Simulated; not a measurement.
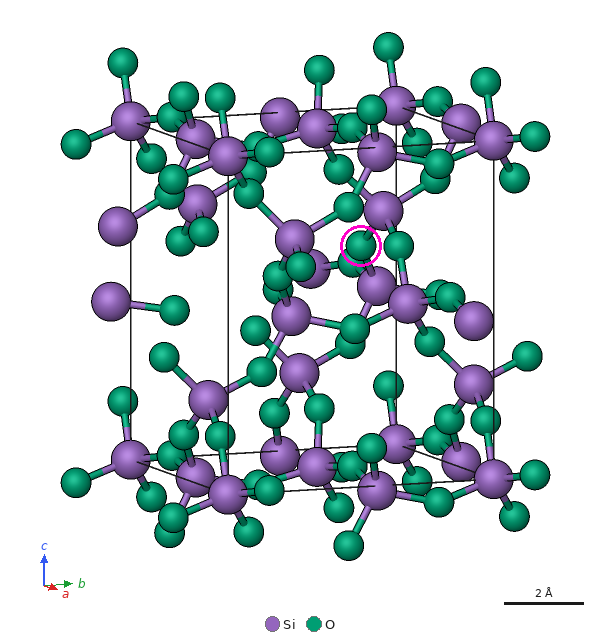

Crystal structure, ball-and-stick style, seen slightly off an axis. The edges of the simulation cell are marked. Outside the box, the atoms bonded to those within are drawn.

The box has a = 7.45 Å, b = 7.45 Å, c = 8.69 Å, α = 90.00°, β = 90.00°, γ = 95.34°.

Sticks join O–Si up to 2.05 Å (cut-off distances).

The composition is Si₁₁O₂₄.

**What lies around Si?**

Each Si has four O in a distorted tetrahedral arrangement at about 1.6 Å.

**Describe the circled atom and its bonds.**

It is an oxygen atom, bonded to two Si in a bent arrangement at about 1.6 Å.

**What extended units do the bonds make?**

The bonds build a three-dimensional framework.

The structure was taken from a structure listed in the Materials Project, repeated into a supercell with a point defect put in. The atoms were relaxed in a fixed cell with DFT PBE, scalar-relativistic, plane waves, PAW.

Cost: the PBE relaxation behind this (35 atoms in its input) took 29 s of wall time on 4 threads of Intel Xeon 6975P-C (Granite Rapids), with a peak memory of 1.6 GiB. The host was shared with other jobs. The program was a development build.
